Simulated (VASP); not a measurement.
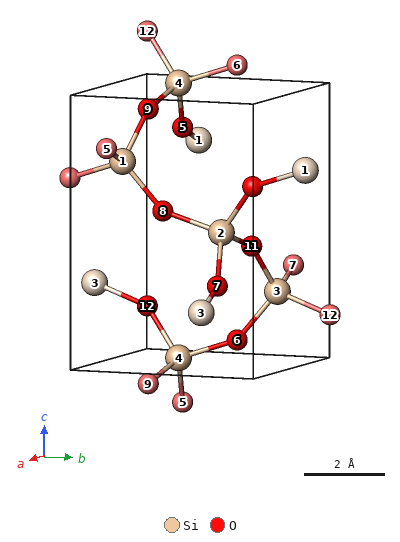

**Figure 1.** The structure as given in the input (ball-and-stick view of the cell of the calculation, seen slightly off an axis; neighbours outside the cell are drawn fainter; atoms are numbered from 1 in the order of the input). Near neighbours in the crystal (not all of them lie inside the picture): Si has 4 O at 1.60 to 1.61 Å; O has 2 Si at 1.60 to 1.61 Å.

# Single-point calculation, with input and output: SiO$_{2}$

- system: SiO$_{2}$ (P4₁2₁2, 12 atoms in the cell)
- method: Kohn-Sham DFT of a periodic cell, LDA, VASP PAW LDA potentials, minimal, no spin polarisation (VASP 6.6.1)

The structure derives from an entry of the Crystallography Open Database. It belongs to a series of runs on one base structure; here: grid = ENCUT=460 k=4x4x3 ISMEAR=0 SIGMA=0.05 PREC=Accurate EDIFF=1e-06 LREAL=False ADDGRID=False LASPH=True.

INCAR:
```
ADDGRID = F
ALGO = Normal
EDIFF = 1E-6
ENCUT = 460
ISIF = 2
ISMEAR = 0
LASPH = T
LCHARG = F
LREAL = F
LWAVE = F
NELM = 100
PREC = Accurate
SIGMA = 0.05
```

KPOINTS:
```
k-points
0
Gamma
  4 4 3
```

POSCAR:
```
SiO2
1.0
    4.9820000000      0.0000000000      0.0000000000
    0.0000000000      4.9820000000      0.0000000000
    0.0000000000      0.0000000000      6.9630000000
Si O
4 8
Direct
    0.7989700000      0.2010300000      0.7500000000
    0.7010300000      0.7010300000      0.5000000000
    0.2010300000      0.7989700000      0.2500000000
    0.2989700000      0.2989700000      0.0000000000
    0.1034700000      0.2398900000      0.8218700000
    0.2601100000      0.6034700000      0.0718700000
    0.8965300000      0.7601100000      0.3218700000
    0.7398900000      0.3965300000      0.5718700000
    0.6034700000      0.2601100000      0.9281300000
    0.7601100000      0.8965300000      0.6781300000
    0.3965300000      0.7398900000      0.4281300000
    0.2398900000      0.1034700000      0.1781300000
```

Machine: 1 thread of Intel Xeon (Sapphire Rapids), 256 GiB of memory available, shared host.

Launch command:
```bash
cat potpaw_LDA.64/Si/POTCAR potpaw_LDA.64/O/POTCAR > POTCAR
mpirun -np 1 vasp_std > vasp.out
```

OSZICAR:
```
N       E                     dE             d eps       ncg     rms          rms(c)
DAV:   1     0.410368599316E+03    0.41037E+03   -0.31333E+04   944   0.136E+03
DAV:   2    -0.855394780156E+02   -0.49591E+03   -0.48129E+03  1210   0.333E+02
DAV:   3    -0.116973564857E+03   -0.31434E+02   -0.31336E+02  1104   0.943E+01
DAV:   4    -0.117443117846E+03   -0.46955E+00   -0.46869E+00  1112   0.124E+01
DAV:   5    -0.117454254320E+03   -0.11136E-01   -0.11133E-01  1090   0.182E+00    0.303E+01
DAV:   6    -0.104135371218E+03    0.13319E+02   -0.59469E+01  1083   0.366E+01    0.147E+01
DAV:   7    -0.103913992279E+03    0.22138E+00   -0.16213E+00  1185   0.569E+00    0.532E+00
DAV:   8    -0.103793805572E+03    0.12019E+00   -0.86275E-02  1104   0.192E+00    0.192E+00
DAV:   9    -0.103776346279E+03    0.17459E-01   -0.28347E-02  1104   0.108E+00    0.325E-01
DAV:  10    -0.103777576731E+03   -0.12305E-02   -0.39489E-03  1090   0.325E-01    0.116E-01
DAV:  11    -0.103777484311E+03    0.92419E-04   -0.13222E-03  1104   0.196E-01    0.219E-02
DAV:  12    -0.103777487308E+03   -0.29963E-05   -0.31389E-05  1090   0.315E-02    0.101E-02
DAV:  13    -0.103777489284E+03   -0.19765E-05   -0.81780E-06  1024   0.137E-02    0.505E-03
DAV:  14    -0.103777489524E+03   -0.23947E-06   -0.37211E-07   713   0.357E-03
   1 F= -.10377749E+03 E0= -.10377749E+03  d E =-.130244E-11
```

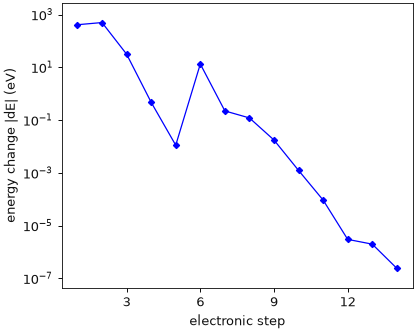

**Figure 2.** Convergence of the self-consistent field: energy change |dE| against the electronic step. It takes 14 electronic steps. The density is held fixed in the first few steps, and dE rises again when its update begins.

Parts of OUTCAR:
```
EDIFF = 1E-6
   ENCUT = 460
   ISIF = 2
   ISMEAR = 0
   LASPH = T
   LREAL = F
   NELM = 100
   PREC = Accurate

 Found     12 irreducible k-points:

 Following reciprocal coordinates:
            Coordinates               Weight
  0.000000  0.000000  0.000000      1.000000
  0.250000  0.000000  0.000000      4.000000
  0.500000  0.000000  0.000000      2.000000
  0.250000  0.250000  0.000000      4.000000
  0.500000  0.250000  0.000000      4.000000
  0.500000  0.500000  0.000000      1.000000
   k-points           NKPTS =     12   k-points in BZ     NKDIM =     12   number of bands    NBANDS=     39
   number of dos      NEDOS =    301   number of ions     NIONS =     12
   total plane-waves  NPLWV =  64800
   dimension x,y,z NGX =    36 NGY =   36 NGZ =   50
   dimension x,y,z NGXF=    72 NGYF=   72 NGZF=  100
   ions per type =               4   8
   NGX,Y,Z   is equivalent  to a cutoff of  12.01, 12.01, 11.94 a.u.
   NGXF,Y,Z  is equivalent  to a cutoff of  24.03, 24.03, 23.88 a.u.
 SYSTEM =  unknown system
   PREC   = accura    normal or accurate (medium, high low for compatibility)
   ISTART =      0    job   : 0-new  1-cont  2-samecut
   ICHARG =      2    charge: 1-file 2-atom 10-const
   ISPIN  =      1    spin polarized calculation?
   LNONCOLLINEAR =      F non collinear calculations
   LSORBIT =      F    spin-orbit coupling
   LASPH  =      T    aspherical Exc in radial PAW
   ENCUT  =  460.0 eV  33.81 Ry    5.81 a.u.   8.71  8.71 12.18*2*pi/ulx,y,z
   NELM   =    100;   NELMIN=  2; NELMDL= -5     # of ELM steps
   EDIFF  = 0.1E-05   stopping-criterion for ELM
   LREAL  =      F    real-space projection
   EDIFFG = 0.1E-04   stopping-criterion for IOM
   NSW    =      0    number of steps for IOM
   IBRION =     -1    ionic relax: 0-MD 1-quasi-New 2-CG
   NFREE  =      0    steps in history (QN), initial steepest desc. (CG)
   ISIF   =      2    stress and relaxation
   ISYM   =      2    0-nonsym 1-usesym 2-fastsym
   POTIM  = 0.5000    time-step for ionic-motion
   TEBEG  =    0.0;   TEEND  =   0.0 temperature during run
   PSTRESS=    0.0 pullay stress
   NELECT =      64.0000    total number of electrons
   NUPDOWN=      -1.0000    fix difference up-down
   EMIN   =  10.00;   EMAX   =-10.00  energy-range for DOS
   EFERMI =   0.00;   METHOD = LEGACY
   ISMEAR =     0;   SIGMA  =   0.05  broadening in eV -4-tet -1-fermi 0-gaus
   EFERMI_NEDOS =   21; number of points for ismear=-14 and -15
   IALGO  =     38    algorithm
   IMIX   =      4    mixing-type and parameters
     AMIX     =   0.40;   BMIX     =  1.00
     AMIX_MAG =   1.60;   BMIX_MAG =  1.00
  volume/ion in A,a.u.               =      14.40        97.19
  Fermi-wavevector in a.u.,A,eV,Ry     =   1.175620  2.221599 18.804365  1.382082
  Thomas-Fermi vector in A             =   2.311997
   LORBIT       =      0    0 simple, 1 ext, 2 COOP (PROOUT), +10 PAW based schemes
   GGA     = CA    functional components
   LHFCALC =     F    Hartree Fock is set to
   AEXX    =    0.0000 exact exchange contribution
   IVDW    =     0    specifies the selected vdW correction
   LEPSILON=     F    determine dielectric tensor
   LRPA    =     F    only Hartree local field effects (RPA)
 non-spin polarized calculation
 Gauss-broadening in eV      SIGMA  =   0.05
  energy-cutoff  :      460.00
  volume of cell :      172.82
 maximum number of plane-waves:      3916
 NGX is ok and might be reduce to    36
   NGX = 17   NGY = 17   NGZ = 25

 number of electron      64.0000001 magnetization

 Free energy of the ion-electron system (eV)
  ---------------------------------------------------
  ext. energy  EPLUGINS =         0.00000000
  ---------------------------------------------------
  free energy    TOTEN  =      -103.77748952 eV

  energy without entropy =     -103.77748952  energy(sigma->0) =     -103.77748952

 E-fermi :   0.0591     XC(G=0):  -8.9508     alpha+bet : -9.0996

 val. band max:       -0.1640855560   @ k =   0.0000   0.0000   0.0000
 cond. band min:       5.3537007116   @ k =   0.0000   0.0000   0.0000
 fundamental gap:      5.5177862675
 Fermi energy:         0.0591154855

 k-point     1 :       0.0000    0.0000    0.0000
  band No.  band energies     occupation
      1     -19.4262      2.00000
      2     -18.4941      2.00000
      3     -18.4941      2.00000
      4     -17.2687      2.00000
      5     -17.2173      2.00000
      6     -17.2145      2.00000
      7     -17.1989      2.00000
      8     -17.1989      2.00000
      9      -9.7853      2.00000
     10      -7.6422      2.00000
     11      -7.6422      2.00000
     12      -6.0663      2.00000
     13      -5.9396      2.00000
     14      -5.9396      2.00000
     15      -5.4401      2.00000
     16      -5.2739      2.00000
     17      -3.1849      2.00000
     18      -3.1763      2.00000
     19      -3.1763      2.00000
     20      -2.6178      2.00000
     21      -2.5218      2.00000
     22      -2.2545      2.00000
     23      -2.0314      2.00000
     24      -1.9897      2.00000
     25      -1.9897      2.00000
     26      -1.5055      2.00000
     27      -1.5055      2.00000
     28      -1.3602      2.00000
     29      -0.8283      2.00000
     30      -0.4270      2.00000
     31      -0.4270      2.00000
     32      -0.1641      2.00000
     33       5.3537      0.00000
     34       8.4201      0.00000
     35       8.4201      0.00000
     36       8.8496      0.00000
     37       8.8496      0.00000
     38       9.2445      0.00000
     39       9.5677      0.00000

 k-point     2 :       0.2500    0.0000    0.0000
  band No.  band energies     occupation
      1     -19.2951      2.00000
      2     -18.6293      2.00000
      3     -18.3352      2.00000
      4     -17.4296      2.00000
      5     -17.2769      2.00000
      6     -17.2502      2.00000
      7     -17.2121      2.00000
      8     -17.2007      2.00000
      9      -9.4519      2.00000
     10      -7.9624      2.00000
     11      -7.2926      2.00000
     12      -6.1002      2.00000
     13      -5.9217      2.00000
     14      -5.8207      2.00000
     15      -5.4963      2.00000
     16      -5.3190      2.00000
     17      -3.4512      2.00000
     18      -3.0736      2.00000
     19      -2.9906      2.00000
     20      -2.5426      2.00000
     21      -2.5053      2.00000
     22      -2.4461      2.00000
     23      -2.2250      2.00000
     24      -1.9596      2.00000
     25      -1.8471      2.00000
     26      -1.7404      2.00000
     27      -1.4209      2.00000
     28      -1.2791      2.00000
     29      -0.8874      2.00000
     30      -0.6381      2.00000
     31      -0.4874      2.00000
     32      -0.3529      2.00000
     33       5.9756      0.00000
     34       8.5543      0.00000
     35       8.5951      0.00000
     36       8.8991      0.00000
     37       8.9926      0.00000
     38       9.2766      0.00000
     39       9.5216      0.00000

 k-point     3 :       0.5000    0.0000    0.0000
  band No.  band energies     occupation
      1     -18.9664      2.00000
      2     -18.9664      2.00000
      3     -17.9160      2.00000
      4     -17.9160      2.00000
      5     -17.2828      2.00000
      6     -17.2828      2.00000
      7     -17.2057      2.00000
      8     -17.2057      2.00000
      9      -8.6989      2.00000
     10      -8.6989      2.00000
     11      -6.5921      2.00000
     12      -6.5921      2.00000
     13      -5.6897      2.00000
     14      -5.6897      2.00000
     15      -5.5061      2.00000
     16      -5.5061      2.00000
     17      -3.2705      2.00000
     18      -3.2705      2.00000
     19      -2.8839      2.00000
     20      -2.8839      2.00000
     21      -2.4480      2.00000
     22      -2.4480      2.00000
     23      -2.1967      2.00000
     24      -2.1967      2.00000
     25      -1.8109      2.00000
     26      -1.8109      2.00000
     27      -1.2000      2.00000
     28      -1.2000      2.00000
     29      -0.8252      2.00000
     30      -0.8252      2.00000
     31      -0.6361      2.00000
     32      -0.6361      2.00000
     33       7.3880      0.00000
     34       7.3880      0.00000
     35       8.8407      0.00000
     36       8.8407      0.00000
     37       9.3780      0.00000
     38       9.3803      0.00000
     39       9.5786      0.00000

 k-point     4 :       0.2500    0.2500    0.0000
  band No.  band energies     occupation
      1     -19.1610      2.00000
      2     -18.4785      2.00000
      3     -18.4711      2.00000
      4     -17.6157      2.00000
      5     -17.2828      2.00000
      6     -17.2507      2.00000
      7     -17.2483      2.00000
      8     -17.2329      2.00000
      9      -9.1248      2.00000
     10      -7.6623      2.00000
     11      -7.6086      2.00000
     12      -6.4041      2.00000
     13      -5.7513      2.00000
     14      -5.6140      2.00000
     15      -5.4501      2.00000
     16      -5.2969      2.00000
     17      -3.3835      2.00000
     18      -3.2631      2.00000
     19      -3.0145      2.00000
     20      -2.5968      2.00000
     21      -2.4940      2.00000
     22      -2.3837      2.00000
     23      -2.2073      2.00000
     24      -2.1733      2.00000
     25      -2.0945      2.00000
     26      -1.6119      2.00000
     27      -1.4222      2.00000
     28      -1.0557      2.00000
     29      -1.0397      2.00000
     30      -0.7372      2.00000
     31      -0.6407      2.00000
     32      -0.4629      2.00000
     33       6.5294      0.00000
     34       8.4486      0.00000
     35       8.7720      0.00000
     36       8.9229      0.00000
     37       9.0073      0.00000
     38       9.2915      0.00000
     39       9.6072      0.00000

 k-point     5 :       0.5000    0.2500    0.0000
  band No.  band energies     occupation
      1     -18.8231      2.00000
      2     -18.8231      2.00000
      3     -18.0702      2.00000
      4     -18.0702      2.00000
      5     -17.2847      2.00000
      6     -17.2847      2.00000
      7     -17.2464      2.00000
      8     -17.2464      2.00000
      9      -8.3821      2.00000
     10      -8.3821      2.00000
     11      -6.9640      2.00000
     12      -6.9640      2.00000
     13      -5.5057      2.00000
     14      -5.5057      2.00000
     15      -5.3604      2.00000
     16      -5.3604      2.00000
     17      -3.2390      2.00000
     18      -3.2390      2.00000
     19      -3.0566      2.00000
     20      -3.0566      2.00000
     21      -2.5124      2.00000
     22      -2.5124      2.00000
     23      -2.1936      2.00000
     24      -2.1936      2.00000
     25      -1.9443      2.00000
     26      -1.9443      2.00000
     27      -1.1660      2.00000
     28      -1.1660      2.00000
     29      -0.8250      2.00000
     30      -0.8250      2.00000
     31      -0.7303      2.00000
     32      -0.7303      2.00000
     33       7.7517      0.00000
     34       7.7517      0.00000
     35       8.7079      0.00000
     36       8.7079      0.00000
     37       9.4652      0.00000
     38       9.4659      0.00000
     39       9.7380      0.00000

 k-point     6 :       0.5000    0.5000    0.0000
  band No.  band energies     occupation
      1     -18.4640      2.00000
      2     -18.4640      2.00000
      3     -18.4493      2.00000
      4     -18.4493      2.00000
      5     -17.2858      2.00000
      6     -17.2858      2.00000
      7     -17.2774      2.00000
      8     -17.2774      2.00000
      9      -7.7315      2.00000
     10      -7.7315      2.00000
     11      -7.6166      2.00000
     12      -7.6166      2.00000
     13      -5.3525      2.00000
     14      -5.3525      2.00000
     15      -5.2092      2.00000
     16      -5.2092      2.00000
     17      -3.2303      2.00000
     18      -3.2303      2.00000
     19      -3.0703      2.00000
     20      -3.0703      2.00000
     21      -2.7068      2.00000
     22      -2.7068      2.00000
     23      -2.5066      2.00000
     24      -2.5066      2.00000
     25      -1.5514      2.00000
     26      -1.5514      2.00000
     27      -1.5193      2.00000
     28      -1.5193      2.00000
     29      -0.7737      2.00000
     30      -0.7737      2.00000
     31      -0.7268      2.00000
     32      -0.7268      2.00000
     33       8.3353      0.00000
     34       8.3353      0.00000
     35       8.4985      0.00000
     36       8.4985      0.00000
     37       9.4386      0.00000
     38       9.4386      0.00000
     39       9.8548      0.00000

 [... further k-points ...]

------------------------ aborting loop because EDIFF is reached ----------------------------------------

  FORCE on cell =-STRESS in cart. coord.  units (eV):
  Direction    XX          YY          ZZ          XY          YZ          ZX
  --------------------------------------------------------------------------------------
  -------------------------------------------------------------------------------------
  Total       -0.1252818     -0.1252818      0.4291368      0.0000000      0.0000000     -0.0000000
  in kB       -1.1614346     -1.1614346      3.9783452      0.0000000      0.0000000     -0.0000000
  external PRESSURE =       0.5518253 kB  Pullay stress =       0.0000000 kB

 VOLUME and BASIS-vectors are now :
 -----------------------------------------------------------------------------
  energy-cutoff  :      460.00
  volume of cell :      172.82
      direct lattice vectors                 reciprocal lattice vectors
     4.982000000  0.000000000  0.000000000     0.200722601  0.000000000  0.000000000
     0.000000000  4.982000000  0.000000000     0.000000000  0.200722601  0.000000000
     0.000000000  0.000000000  6.963000000     0.000000000  0.000000000  0.143616257

 POSITION                                       TOTAL-FORCE (eV/Angst)
 -----------------------------------------------------------------------------------
      3.98047      1.00153      5.22225         0.128654     -0.128654     -0.000000
      3.49253      3.49253      3.48150        -0.128654     -0.128654     -0.000000
      1.00153      3.98047      1.74075        -0.128654      0.128654     -0.000000
      1.48947      1.48947      0.00000         0.128654      0.128654     -0.000000
      0.51549      1.19513      5.72268        -0.087097     -0.044263     -0.115645
      1.29587      3.00649      0.50043         0.044263     -0.087097     -0.115645
      4.46651      3.78687      2.24118         0.087097      0.044263     -0.115645
      3.68613      1.97551      3.98193        -0.044263      0.087097     -0.115645
      3.00649      1.29587      6.46257        -0.087097      0.044263      0.115645
      3.78687      4.46651      4.72182         0.044263      0.087097      0.115645
      1.97551      3.68613      2.98107         0.087097     -0.044263      0.115645
      1.19513      0.51549      1.24032        -0.044263     -0.087097      0.115645
 -----------------------------------------------------------------------------------
    total drift:                               -0.000000      0.000000     -0.000000

  FREE ENERGIE OF THE ION-ELECTRON SYSTEM (eV)
  ---------------------------------------------------
  free  energy   TOTEN  =      -103.7774895236 eV

  energy  without entropy=     -103.7774895236  energy(sigma->0) =     -103.77748952
```

CONTCAR:
```
SiO2
   1.00000000000000
     4.9820000000000002    0.0000000000000000    0.0000000000000000
     0.0000000000000000    4.9820000000000002    0.0000000000000000
     0.0000000000000000    0.0000000000000000    6.9630000000000001
  Si              O
     4     8
Direct
     0.7989699999999971    0.2010300000000029    0.7500000000000000
     0.7010300000000029    0.7010300000000029    0.5000000000000000
     0.2010300000000029    0.7989699999999971    0.2500000000000000
     0.2989699999999971    0.2989699999999971    0.0000000000000000
     0.1034700000000015    0.2398900000000026    0.8218699999999970
     0.2601099999999974    0.6034700000000015    0.0718699999999970
     0.8965299999999985    0.7601099999999974    0.3218699999999970
     0.7398900000000026    0.3965299999999985    0.5718699999999970
     0.6034700000000015    0.2601099999999974    0.9281300000000030
     0.7601099999999974    0.8965299999999985    0.6781300000000030
     0.3965299999999985    0.7398900000000026    0.4281300000000030
     0.2398900000000026    0.1034700000000015    0.1781300000000030

  0.00000000E+00  0.00000000E+00  0.00000000E+00
  0.00000000E+00  0.00000000E+00  0.00000000E+00
  0.00000000E+00  0.00000000E+00  0.00000000E+00
  0.00000000E+00  0.00000000E+00  0.00000000E+00
  0.00000000E+00  0.00000000E+00  0.00000000E+00
  0.00000000E+00  0.00000000E+00  0.00000000E+00
  0.00000000E+00  0.00000000E+00  0.00000000E+00
  0.00000000E+00  0.00000000E+00  0.00000000E+00
  0.00000000E+00  0.00000000E+00  0.00000000E+00
  0.00000000E+00  0.00000000E+00  0.00000000E+00
  0.00000000E+00  0.00000000E+00  0.00000000E+00
  0.00000000E+00  0.00000000E+00  0.00000000E+00
```

Results in brief:

- outcome: converged
- space group (tolerance 0.01 Å): P4₁2₁2 (92)
- electrons treated: 64
- free energy: −103.7775 eV
- Fermi energy: 0.059 eV
- gap on the k-point mesh: 5.52 eV
- pressure: 0.06 GPa
- largest force (length of the vector): 0.182 eV/Å
- wall time: 52 s
- peak memory: 0.21 GiB

Notes:

Settings noted for this run: grid = ENCUT=460 k=4x4x3 ISMEAR=0 SIGMA=0.05 PREC=Accurate EDIFF=1e-06 LREAL=False ADDGRID=False LASPH=True. The settings depart from the standard set-up of this series, which can bear on the numbers.
